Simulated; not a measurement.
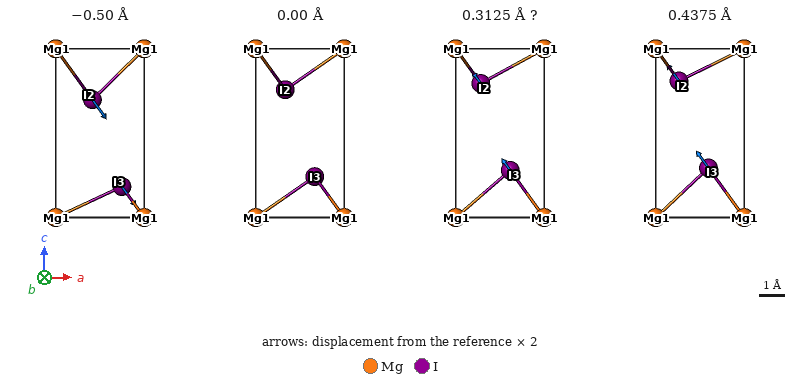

A scan of crystalline MgI$_{2}$ (P-3m1): the whole I sublattice is shifted rigidly, towards the nearest copy of atom 3 (I) at 4.101 Å, all else fixed. The picture is a ball-and-stick view of the cell of the calculation, seen along the b axis. Blue arrows: displacements from the reference.

Level of theory: DFT LDA, scalar-relativistic, plane waves, PAW. Settings: plane-wave cutoff 420 eV; k-point mesh 6 × 6 × 4; occupations gaussian; smearing width 0.05 eV; no spin polarisation. Energies (free energies at the smearing named) are counted from the cell as listed in its source, which wasn't relaxed.

```json
{"displacement (Å)": "−0.5000", "energy change (meV/cell)": "554"}
{"displacement (Å)": "−0.2500", "energy change (meV/cell)": "134"}
{"displacement (Å)": "0.0000", "energy change (meV/cell)": "0"}
{"displacement (Å)": "0.0625", "energy change (meV/cell)": "8"}
{"displacement (Å)": "0.1250", "energy change (meV/cell)": "33"}
{"displacement (Å)": "0.1875", "energy change (meV/cell)": "75"}
{"displacement (Å)": "0.3125", "energy change (meV/cell)": "?"}
{"displacement (Å)": "0.3750", "energy change (meV/cell)": "307"}
{"displacement (Å)": "0.4375", "energy change (meV/cell)": "420"}
```

> Estimate the missing energy from the other rows, and compare with the calculation.

A straight line between the two neighbours gives 230 meV/cell. A cubic through the four nearest rows (0.1250, 0.1875, 0.3750, 0.4375) gives, with Lagrange weights, (−0.2000)(33) + (0.5000)(75) + (1.0000)(307) + (−0.3000)(420) = 212 meV/cell. The calculation gives 211 meV/cell, so the cubic is 1 meV/cell too high and the straight line 19 meV/cell too high, as the curve bends upwards here.

The whole profile:

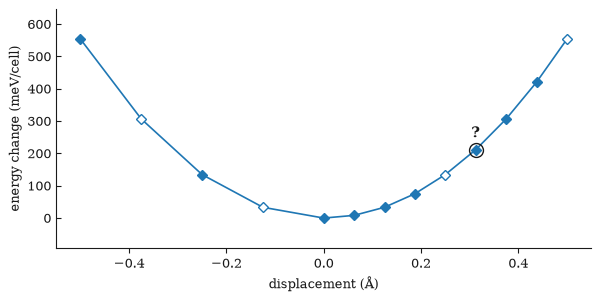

Run times: 9 of the runs behind this (LDA single point; inputs of 3 atoms) took 6.5 to 19 s of wall time each (median 18 s), on one thread (processor not recorded). The program was a development build.
